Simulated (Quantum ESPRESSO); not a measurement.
CdO₂: relaxation of cell and atoms (part 3 of 3)

Continued. System: CdO₂ (3 atoms in the cell). Method: Kohn-Sham DFT of a periodic cell, PBEsol, GBRV 1.5 PBEsol, no spin polarisation (Quantum ESPRESSO 7.5); cutoff 707.5 eV, 9×9×7 k-mesh, fermi-dirac of 0.05 eV. The structure derives from a Materials Project entry.

Geometry of the input (Å; fractional positions):
```
3.4762  0.0000  0.0000
-1.7381  3.0105  0.0000
0.0000  0.0000  4.1481
Cd 0.0000  0.0000  0.0000
O  0.3333  0.6667  0.2442
O  0.6667  0.3333  0.7558
```

Output, continued
```
    -7.1042  -5.8417   2.8669   2.8918   3.9318   4.1833   4.2173   7.4899
     8.6804   8.8242   9.3677  11.5688  11.7074  18.6399  20.2887  25.4485
    26.5757  28.4173  29.1690

          k =-0.0000 0.2739-0.0000 (  1244 PWs)   bands (ev):

    -7.9018  -4.9967   3.0497   3.1531   3.5641   4.2680   4.3701   7.4364
     8.3285   8.7355   9.6841  11.5696  11.7797  17.2441  22.5207  23.1693
    26.5555  30.0245  31.6014

          k =-0.0000 0.2739 0.1567 (  1231 PWs)   bands (ev):

    -7.7828  -5.0529   2.9363   2.9753   3.8136   4.0299   4.3754   7.1015
     8.9444   9.0035  10.5623  10.8714  11.0314  17.4323  22.3887  23.2095
    27.1698  29.1314  30.6610

          k =-0.0000 0.2739 0.3133 (  1243 PWs)   bands (ev):

    -7.4309  -5.3284   2.8796   2.8844   3.7117   4.1598   4.2972   6.9693
     9.1649   9.8795  10.0961  10.1287  11.0473  17.9192  21.6760  23.9381
    27.4466  28.0527  29.6229

          k =-0.0000 0.2739 0.4700 (  1248 PWs)   bands (ev):

    -6.9892  -5.7429   2.9172   2.9196   3.5576   4.2105   4.3792   6.9467
     8.9687   9.2316  10.0178  10.8938  10.9344  18.7474  20.3377  24.7603
    26.7417  28.1371  29.9763

          k =-0.0000 0.4109-0.0000 (  1248 PWs)   bands (ev):

    -7.3927  -5.5044   3.3798   3.3991   3.7220   4.4044   4.4855   6.7120
     7.4521   8.7111   9.1973  11.4915  12.0361  18.5228  22.0946  23.8230
    27.3355  28.7456  31.3251

          k =-0.0000 0.4109 0.1567 (  1243 PWs)   bands (ev):

    -7.3388  -5.4400   3.1896   3.2067   3.5825   4.3329   4.4523   6.6884
     8.0365   9.0831  10.0130  10.6791  11.4766  18.4253  22.0049  23.6960
    27.8016  28.4994  30.4587

          k =-0.0000 0.4109 0.3133 (  1243 PWs)   bands (ev):

    -7.1179  -5.4817   2.8657   2.9966   3.5823   4.3874   4.4220   6.6984
     8.9920   9.1608   9.8061  10.6554  10.7838  18.5215  21.5408  23.8793
    27.5098  27.8678  30.4709

          k =-0.0000 0.4109 0.4700 (  1242 PWs)   bands (ev):

    -6.8388  -5.6619   2.7672   2.9239   3.5886   4.3779   4.5817   6.6373
     8.3414   9.5755  10.2141  10.3742  10.7401  19.0304  20.3467  24.4094
    26.7420  28.1884  31.3302

          k =-0.0000 0.5478-0.0000 (  1240 PWs)   bands (ev):

    -6.8731  -5.9872   3.3261   3.6035   3.6455   4.5753   4.7485   6.7318
     6.8141   8.3536   9.3989  10.9084  12.2883  19.3051  21.5424  24.8227
    27.6737  27.9602  31.1376

          k =-0.0000 0.5478 0.1567 (  1246 PWs)   bands (ev):

    -6.8824  -5.8656   3.2855   3.3871   3.5272   4.5911   4.6319   6.6494
     7.2881   8.6695   9.3327  10.9116  11.9249  19.1975  21.6692  24.4449
    27.4089  27.6537  31.2055

          k =-0.0000 0.5478 0.3133 (  1242 PWs)   bands (ev):

    -6.8016  -5.7311   2.8729   3.0861   3.8387   4.5768   4.6054   6.4671
     8.0990   8.2369   9.6066  11.1734  11.2682  19.1944  21.4197  23.8937
    27.1750  27.5321  31.7674

          k =-0.0000 0.5478 0.4700 (  1240 PWs)   bands (ev):

    -6.6899  -5.6865   2.5868   2.9086   4.2831   4.5660   4.7053   5.9648
     7.6316   9.2622  10.0702  10.2784  11.3144  19.4389  20.3735  24.1526
    26.6769  28.2654  32.6749

          k = 0.1186 0.2054 0.0000 (  1235 PWs)   bands (ev):

    -8.0159  -4.8699   2.9243   3.1348   3.3813   4.3193   4.3547   7.8068
     8.3348   8.7498  10.4699  10.8025  11.9243  16.8766  22.2031  23.5408
    26.2959  30.5046  31.1561

          k = 0.1186 0.2054 0.1567 (  1237 PWs)   bands (ev):

    -7.8741  -4.9921   2.9623   2.9914   3.6203   4.1633   4.3397   7.5454
     8.6022   9.0010   9.7420  11.3670  11.6121  17.1879  22.2893  23.7639
    26.3857  28.3739  31.7987

          k = 0.1186 0.2054 0.3133 (  1241 PWs)   bands (ev):

    -7.4848  -5.3454   2.8749   3.0259   3.8286   4.0706   4.2558   7.2689
     8.7255   8.9864   9.8682  10.8562  11.7296  17.8954  21.7312  24.4064
    26.4888  27.3653  30.8185

          k = 0.1186 0.2054 0.4700 (  1242 PWs)   bands (ev):

    -7.0044  -5.8048   2.8781   2.9935   3.8451   4.0162   4.3462   7.1139
     8.5675   9.0321  10.0944  10.6979  11.6283  18.8546  20.2780  25.1017
    26.2084  28.0611  30.0657

          k = 0.1186 0.3424 0.0000 (  1241 PWs)   bands (ev):

    -7.5847  -5.3131   3.1847   3.4154   3.8218   4.2832   4.3627   6.6929
     7.7217   8.7488   9.9396  11.1405  11.9605  18.1176  22.4759  23.3304
    26.9252  29.6051  30.5437

          k = 0.1186 0.3424 0.1567 (  1238 PWs)   bands (ev):

    -7.4893  -5.3257   3.0970   3.2726   3.8015   4.0907   4.4270   6.7596
     7.9129   9.1950  10.1742  10.7307  11.5876  18.1523  22.4204  23.4637
    26.9417  28.3742  31.3255

          k = 0.1186 0.3424 0.3133 (  1248 PWs)   bands (ev):

    -7.2038  -5.4728   2.9870   3.0681   3.6419   4.1611   4.4360   6.8251
     8.4003   9.2759   9.9311  10.5352  11.4088  18.3947  21.8362  23.8963
    26.3733  28.2977  30.4999

          k = 0.1186 0.3424 0.4700 (  1244 PWs)   bands (ev):

    -6.8642  -5.7270   2.8867   3.0209   3.5859   4.1526   4.5395   6.8087
     8.5112   9.1964   9.7640  10.5963  11.3689  19.0226  20.4043  24.5081
    26.2086  28.5693  30.5186

          k = 0.1186 0.4793 0.0000 (  1245 PWs)   bands (ev):

    -7.0626  -5.7920   3.3882   3.5748   3.7118   4.4143   4.6093   6.0138
     7.6078   8.7930   9.4264  11.0490  11.9163  19.0427  21.8639  24.3074
    27.4195  28.7085  30.4091

          k = 0.1186 0.4793 0.1567 (  1242 PWs)   bands (ev):

    -7.0365  -5.7091   3.2587   3.4249   3.5652   4.3716   4.6071   6.3098
     7.4869   9.4470   9.6738  10.4968  11.6681  18.9460  21.9442  24.2000
    26.6298  28.9302  30.6719

          k = 0.1186 0.4793 0.3133 (  1250 PWs)   bands (ev):

    -6.8876  -5.6635   2.9473   3.1449   3.7098   4.3641   4.6166   6.5782
     7.8088   8.7037  10.1350  10.4551  11.5011  19.0008  21.6815  23.9233
    26.1221  28.7425  30.8972

          k = 0.1186 0.4793 0.4700 (  1246 PWs)   bands (ev):

    -6.7022  -5.7173   2.7509   3.0194   3.8450   4.4585   4.6794   6.4781
     7.8295   8.8374   9.3131  11.2382  11.2894  19.4036  20.5064  24.1917
    26.1079  28.7425  31.4815

          k = 0.1186 0.6163-0.0000 (  1251 PWs)   bands (ev):

    -6.7095  -6.1147   3.3314   3.6068   3.7095   4.5784   4.6855   5.7282
     7.8486   8.4963   9.5729  10.6555  11.9897  19.3580  21.7076  24.6203
    28.0302  28.0751  30.3433

          k = 0.1186 0.6163 0.1567 (  1248 PWs)   bands (ev):

    -6.6850  -6.0537   3.3204   3.4860   3.7004   4.5291   4.7264   5.9248
     7.5779   8.5368   9.3332  11.0489  11.8756  19.3712  21.9466  24.6082
    26.1194  28.2227  31.3700

          k = 0.1186 0.6163 0.3133 (  1249 PWs)   bands (ev):

    -6.6273  -5.9133   2.9701   3.2744   3.9988   4.5301   4.7861   6.0871
     7.6565   7.7547   9.9119  10.8604  11.9096  19.4421  21.8569  23.7014
    25.8820  28.2403  31.9511

          k = 0.1186 0.6163 0.4700 (  1241 PWs)   bands (ev):

    -6.5786  -5.7966   2.6997   3.0404   4.2977   4.6828   4.9201   5.6612
     7.4866   8.4015   9.4305  11.0904  11.7777  19.6602  20.6584  23.9736
    25.9739  28.6624  32.2196

          k = 0.2372 0.4109 0.0000 (  1231 PWs)   bands (ev):

    -7.1392  -5.7034   3.3399   3.6489   3.8603   4.2220   4.4888   5.7700
     7.8372   8.9070  10.4000  10.4302  11.6283  18.9122  22.1071  23.9980
    27.2347  29.3397  30.0523

          k = 0.2372 0.4109 0.1567 (  1249 PWs)   bands (ev):

    -7.0577  -5.7111   3.3028   3.6096   3.7907   4.1302   4.5886   5.9965
     7.4975   9.3317   9.4883  10.9950  11.6577  18.9335  22.3841  24.2752
    25.7231  28.3771  32.0154

          k = 0.2372 0.4109 0.3133 (  1245 PWs)   bands (ev):

    -6.8515  -5.7492   3.1564   3.2808   3.9424   4.0950   4.6278   6.6217
     7.1431   8.5359  10.0693  10.6427  11.9674  19.0718  22.3309  23.7264
    25.2010  28.4852  31.4525

          k = 0.2372 0.4109 0.4700 (  1257 PWs)   bands (ev):

    -6.6473  -5.8165   2.9949   3.0712   3.9949   4.0997   4.6843   6.8308
     7.5261   8.2558   9.2886  11.1521  11.9514  19.5277  20.7088  24.1200
    25.5552  28.9018  31.0918

          k = 0.2372 0.5478 0.0000 (  1249 PWs)   bands (ev):

    -6.6916  -6.0838   3.4377   3.6281   3.7858   4.3867   4.4883   5.1821
     8.5393   9.1798   9.7782  10.4432  11.2041  19.2324  22.2442  23.9292
    28.2101  28.8806  30.0135

          k = 0.2372 0.5478 0.1567 (  1246 PWs)   bands (ev):

    -6.6660  -6.0291   3.3975   3.4902   3.7965   4.3932   4.6166   5.3527
     7.8627   9.1209  10.1179  10.3601  11.4177  19.2734  22.4324  24.1522
    25.8027  29.4632  30.8306

          k = 0.2372 0.5478 0.3133 (  1251 PWs)   bands (ev):

    -6.5683  -5.9525   3.1529   3.3101   4.0735   4.3723   4.6899   5.8951
     7.3818   8.1340   9.7013  11.0750  11.8748  19.4653  22.4035  23.7640
    24.7578  29.4000  30.9895

          k = 0.2372 0.5478 0.4700 (  1253 PWs)   bands (ev):

    -6.4659  -5.9161   2.9840   3.1627   4.1711   4.5432   4.7024   6.3869
     7.3192   7.7353   8.6776  11.7944  11.9862  19.8910  21.0483  23.9122
    25.0188  29.4219  31.0941

          k = 0.3558 0.6163 0.0000 (  1239 PWs)   bands (ev):

    -6.3664  -6.3664   3.5776   3.6419   3.6419   4.4282   4.4282   4.8380
     9.5268   9.5268   9.8594   9.8594  10.5454  19.2235  23.0599  23.0599
    28.8907  29.1394  30.4410

          k = 0.3558 0.6163 0.1567 (  1254 PWs)   bands (ev):

    -6.3317  -6.3317   3.5281   3.5281   3.8055   4.4816   4.4816   4.9538
     8.5714   8.5714  10.2306  10.8082  10.8082  19.3273  23.2730  23.2730
    25.8056  30.4082  30.4082

          k = 0.3558 0.6163 0.3133 (  1248 PWs)   bands (ev):

    -6.2519  -6.2519   3.3215   3.3215   4.2933   4.5322   4.5322   5.3959
     7.7242   7.7242   9.3759  11.6597  11.6597  19.6280  23.1827  23.7406
    23.7406  30.3236  30.3236

          k = 0.3558 0.6163 0.4700 (  1245 PWs)   bands (ev):

    -6.1860  -6.1860   3.1816   3.1816   4.5202   4.5202   4.5899   6.2452
     7.2930   7.2930   8.2996  12.1190  12.1190  20.1359  21.4194  24.0957
    24.0957  30.2746  30.2746

          k =-0.0000 0.1370-0.1567 (  1227 PWs)   bands (ev):

    -8.0977  -4.7656   2.7928   2.8603   3.2413   4.3091   4.3480   8.4801
     8.7294   9.3118   9.7088  11.2208  11.5798  16.4058  21.7198  25.0434
    25.4954  28.7726  31.5840

          k =-0.0000 0.1370-0.3133 (  1230 PWs)   bands (ev):

    -7.6605  -5.2513   2.7702   2.9555   3.7239   4.1667   4.2299   7.9967
     8.4801   8.7893  10.3544  10.5956  11.9735  17.4804  21.4999  25.4515
    25.7603  27.6977  30.9625

          k =-0.0000 0.1370-0.4700 (  1256 PWs)   bands (ev):

    -7.0954  -5.8560   2.8333   2.9484   4.0634   4.1301   4.1554   7.5933
     8.4977   8.5739   9.6515  11.3017  11.9836  18.7108  20.2568  25.8806
    26.0488  27.9073  30.0048

          k =-0.0000 0.2739-0.1567 (  1231 PWs)   bands (ev):

    -7.7516  -5.1419   3.1577   3.1811   3.6573   4.2177   4.2886   7.9885
     8.0606   8.2751   9.0197  11.9150  12.0040  17.5544  22.6390  23.9348
    25.9499  27.3796  32.5948

          k =-0.0000 0.2739-0.3133 (  1243 PWs)   bands (ev):

    -7.3705  -5.4615   3.0232   3.2012   3.9004   4.0805   4.2167   7.4762
     8.1784   8.2989   9.4478  11.4434  12.0517  18.2242  21.9298  24.8733
    25.6491  26.4739  32.5362

          k =-0.0000 0.2739-0.4700 (  1248 PWs)   bands (ev):

    -6.9344  -5.8301   2.9508   3.0541   3.7314   4.1190   4.3554   7.0530
     8.5080   8.5877  10.2865  10.7056  11.6557  19.0824  20.2108  25.1926
    25.9265  27.4889  31.1345

          k =-0.0000 0.4109-0.1567 (  1243 PWs)   bands (ev):

    -7.2482  -5.6207   3.4779   3.4875   3.7723   4.2545   4.6205   6.7881
     7.4513   8.0720   8.7507  12.0121  12.1950  18.7361  22.6671  24.2805
    25.9094  26.6533  32.4166

          k =-0.0000 0.4109-0.3133 (  1243 PWs)   bands (ev):

    -6.9586  -5.7609   3.2832   3.3461   3.7998   4.2348   4.6433   6.7779
     7.4008   7.9418   9.2730  11.8874  11.9299  18.9971  22.3775  23.6567
    26.1811  26.3205  33.0895

          k =-0.0000 0.4109-0.4700 (  1242 PWs)   bands (ev):

    -6.7299  -5.8270   2.9911   3.0298   3.7152   4.3133   4.6524   6.6045
     7.6815   8.7157   9.9727  11.1582  11.3614  19.3967  20.3333  24.4346
    26.2056  27.6464  32.4014

          k =-0.0000 0.5478-0.1567 (  1246 PWs)   bands (ev):

    -6.7710  -6.0230   3.4168   3.5044   3.6805   4.5192   4.8190   6.5519
     7.0830   8.1093   8.8404  11.5741  12.1681  19.3880  21.9122  25.0261
    25.8907  27.2468  31.8875

          k =-0.0000 0.5478-0.3133 (  1242 PWs)   bands (ev):

    -6.6542  -5.9413   3.0910   3.1881   4.0392   4.5216   4.9304   6.0519
     7.4694   7.8841   9.3516  11.5832  11.8114  19.4211  21.8870  23.5737
    26.7378  26.8874  32.7505

          k =-0.0000 0.5478-0.4700 (  1240 PWs)   bands (ev):

    -6.6229  -5.7837   2.6844   2.9452   4.4211   4.5481   4.9969   5.5249
     7.4308   8.8913   9.9313  10.6767  11.5659  19.5373  20.4775  24.0624
    26.5011  28.0446  33.2071

          k =-0.1186 0.3424-0.1567 (  1238 PWs)   bands (ev):

    -7.4531  -5.4082   3.2528   3.4303   3.8662   4.0967   4.4262   6.8975
     7.5570   8.8613   9.0428  11.7610  11.9341  18.2937  22.8211  23.7027
    26.1273  27.2645  32.8630

          k =-0.1186 0.3424-0.3133 (  1248 PWs)   bands (ev):

    -7.1372  -5.5999   3.1849   3.2539   3.8920   3.9780   4.4603   7.0703
     7.5910   8.4338   9.5725  11.3121  12.0041  18.6429  22.2136  24.0226
    25.5744  27.1813  32.1364

          k =-0.1186 0.3424-0.4700 (  1244 PWs)   bands (ev):

    -6.8119  -5.8072   2.9885   3.0671   3.7589   4.0292   4.5506   6.8554
     8.1545   8.5959  10.2174  10.5425  11.7037  19.2468  20.3604  24.5968
    25.8910  28.0572  31.2455

          k =-0.1186 0.4793-0.1567 (  1242 PWs)   bands (ev):

    -6.9426  -5.8598   3.4029   3.6260   3.7813   4.2990   4.7321   6.0620
     7.4668   8.3912   9.0148  11.6671  11.9506  19.1609  22.3318  24.8667
    25.3058  27.5051  32.1809

          k =-0.1186 0.4793-0.3133 (  1250 PWs)   bands (ev):

    -6.7375  -5.8900   3.1159   3.4276   3.9326   4.3667   4.7951   6.2496
     7.1705   7.9796   9.7009  11.1673  12.1662  19.2854  22.4987  23.3216
    25.6115  27.5508  32.6062

          k =-0.1186 0.4793-0.4700 (  1246 PWs)   bands (ev):

    -6.6170  -5.8388   2.8264   3.1323   3.9828   4.4661   4.7484   6.2894
     7.3959   8.3846   9.8102  10.8534  11.9003  19.5662  20.6058  24.0865
    25.9093  28.3106  32.1594

          k =-0.2372 0.5478-0.1567 (  1246 PWs)   bands (ev):

    -6.6251  -6.0807   3.3788   3.6236   3.8395   4.3448   4.6198   5.2943
     7.9983   8.6985   9.8238  10.8757  11.4446  19.3118  22.5485  24.1443
    25.6869  28.8646  31.6605

          k =-0.2372 0.5478-0.3133 (  1251 PWs)   bands (ev):

    -6.5098  -6.0253   3.1277   3.4260   4.1170   4.4549   4.7163   5.7029
     7.3412   7.9458   9.8078  10.9871  12.0536  19.5138  22.8486  23.2637
    24.7779  28.9713  31.5430

          k =-0.2372 0.5478-0.4700 (  1253 PWs)   bands (ev):

    -6.4367  -5.9520   2.9622   3.2179   4.1973   4.6242   4.6912   6.2524
     7.1908   7.7541   8.7813  11.6309  12.1700  19.9075  21.1074  23.8412
    25.0117  29.2706  31.2880

     the Fermi energy is    11.4176 ev

!    total energy              =    -178.61272531 Ry
     estimated scf accuracy    <          5.7E-13 Ry
     smearing contrib. (-TS)   =      -0.00120880 Ry
     internal energy E=F+TS    =    -178.61151651 Ry

     The total energy is F=E-TS. E is the sum of the following terms:
     one-electron contribution =      -9.13277036 Ry
     hartree contribution      =      28.01915489 Ry
     xc contribution           =     -53.40348348 Ry
     ewald contribution        =    -144.09441756 Ry

     convergence has been achieved in  11 iterations

     negative rho (up, down):  2.199E-02 0.000E+00

     Forces acting on atoms (cartesian axes, Ry/au):

     atom    1 type  1   force =     0.00000000    0.00000000    0.00000000
     atom    2 type  2   force =     0.00000000    0.00000000   -0.00007626
     atom    3 type  2   force =     0.00000000    0.00000000    0.00007626

     Total force =     0.000108     Total SCF correction =     0.000001

     Computing stress (Cartesian axis) and pressure

     negative rho (up, down):  2.199E-02 0.000E+00
          total   stress  (Ry/bohr**3)                   (kbar)     P=      294.68
   0.00201651   0.00000000   0.00000000          296.64        0.00        0.00
   0.00000000   0.00201651   0.00000000            0.00      296.64        0.00
   0.00000000   0.00000000   0.00197653            0.00        0.00      290.76

=------------------------------------------------------------------------------=
   JOB DONE.
=------------------------------------------------------------------------------=
```

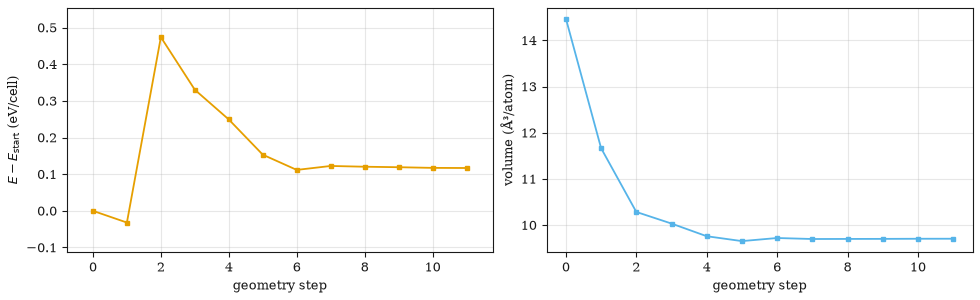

*Progress of the relaxation, step by step (steps are counted from 0).*

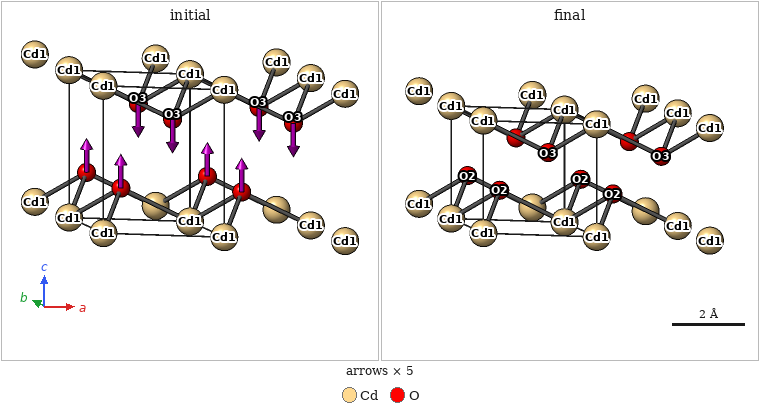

*Before (left) and after (right) the relaxation, at one scale (ball-and-stick view of the cell of the calculation, repeated 2 × 2 × 1, seen slightly off an axis). The pink arrows give the displacements (without the part carried along by the change of the cell), magnified 5 times.*

The largest moves relative to the cell, 0.19 Å, are those of O2 and O3. Cd stays in place. Cell: a = b 3.476 → 3.257 Å (−6.3 %), c 4.148 → 3.170 Å (−23.6 %). Volume −32.9 %. Among the contacts that change: Cd1–O2 2.248 → 2.115 Å. The space group stays P-3m1 (No. 164). After 11 geometry steps the energy has risen by 0.117 eV per cell of the calculation. The largest force component goes from 0.27 to 0.0016 eV/Å. (Atoms are counted from 1 in the order of the input.)

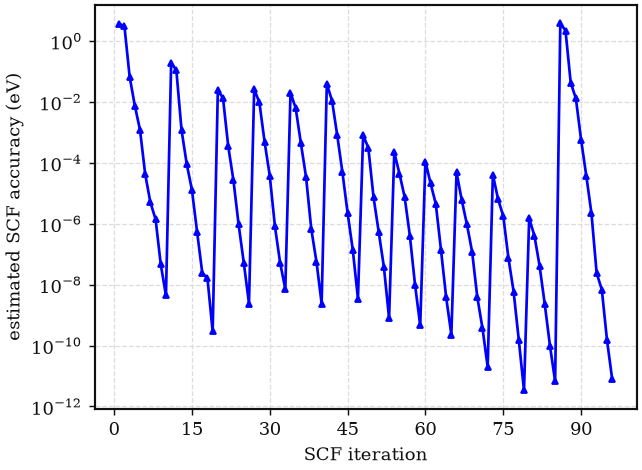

*Convergence of the self-consistent field: estimated SCF accuracy against the iteration.*

The field takes 96 iterations in all.

Summary

```json
{"quantity": "outcome", "value": "converged"}
{"quantity": "space group (tolerance 0.01 Å)", "value": "P-3m1 (164)"}
{"quantity": "electrons treated", "value": "24"}
{"quantity": "free energy", "value": "−2430.1499 eV"}
{"quantity": "Fermi energy", "value": "11.418 eV"}
{"quantity": "gap on the k-point mesh", "value": "none (metallic)"}
{"quantity": "pressure", "value": "29.47 GPa"}
{"quantity": "final volume", "value": "29.11 Å³"}
{"quantity": "largest force (length of the vector) at the end", "value": "0.002 eV/Å"}
{"quantity": "final cell", "value": "a = 3.257 Å, b = 3.257 Å, c = 3.170 Å, α = 90.00°, β = 90.00°, γ = 120.00°"}
{"quantity": "hardware", "value": "2 threads of Intel Xeon (Granite Rapids), 192 GiB of memory available, shared host"}
{"quantity": "wall time", "value": "2 min (CPU time 4.1 min)"}
{"quantity": "peak memory", "value": "0.36 GiB"}
```

Notes

Notes on the run: negative rho. The cell is under a pressure of 29 GPa at this level, so it is not at its volume of zero pressure.
